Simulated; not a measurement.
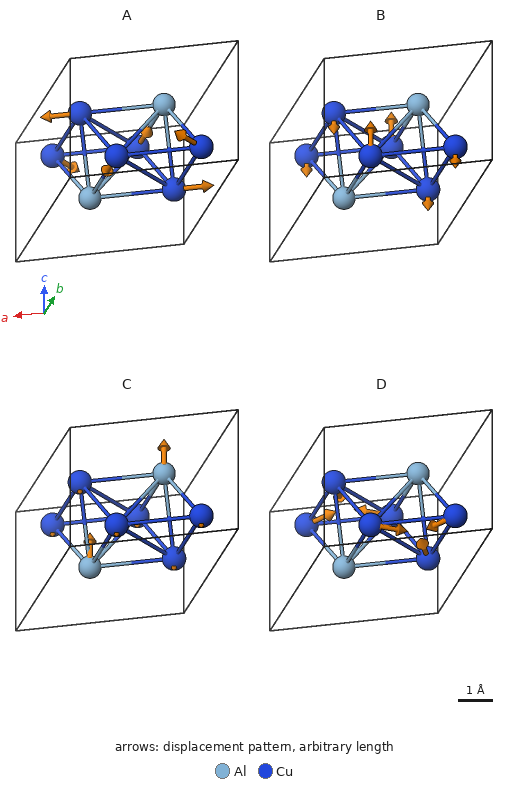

Four optical modes of crystalline AlCu3 at 1.02 times its rest volume at the zone centre, in no order (one member of each degenerate set). The orange arrows are the displacements of the atoms (eigenvector over the root of the mass), of arbitrary overall length and sign. The picture is a ball-and-stick view of the cell of the calculation, seen from a free direction.

Level of theory: DFT PBEsol, scalar-relativistic, plane waves, PAW. (plane-wave cutoff 420 eV; k-point mesh 12 × 12 × 8; occupations fermi dirac; smearing width 0.15 eV; no spin polarisation)

The frequencies depend somewhat on the k-mesh and the smearing.

> Order them from the lowest to the highest frequency (imaginary ones first).

A (126 cm⁻¹), B (185 cm⁻¹), D (219 cm⁻¹), C (274 cm⁻¹). A, A₂g: The Al atoms stay at rest; atoms of one kind move against one another, with no net shift of their sublattice. B, E₂u: The Al atoms stay at rest; all motion is along c; atoms of one kind move against one another, with no net shift of their sublattice. D, A₁g: The Al atoms stay at rest; atoms of one kind move against one another, with no net shift of their sublattice. C, A₂u: The Al sublattice moves against the Cu sublattice, along c; the kinetic energy is shared as Al 88 %, Cu 12 %. The crystal is metallic in this run.

Timing: the PBEsol phonon run behind this needed 19 min (wall time) on 2 threads of Intel Xeon 6975P-C (Granite Rapids), with a peak memory of 5.4 GiB. Command: `dft run input.yaml --threads 2 --pin off --max-ram 7168MiB --backend cpu --events-out ev --progress --plain --runs-dir out`. The host was shared with other jobs. The program was a development build.
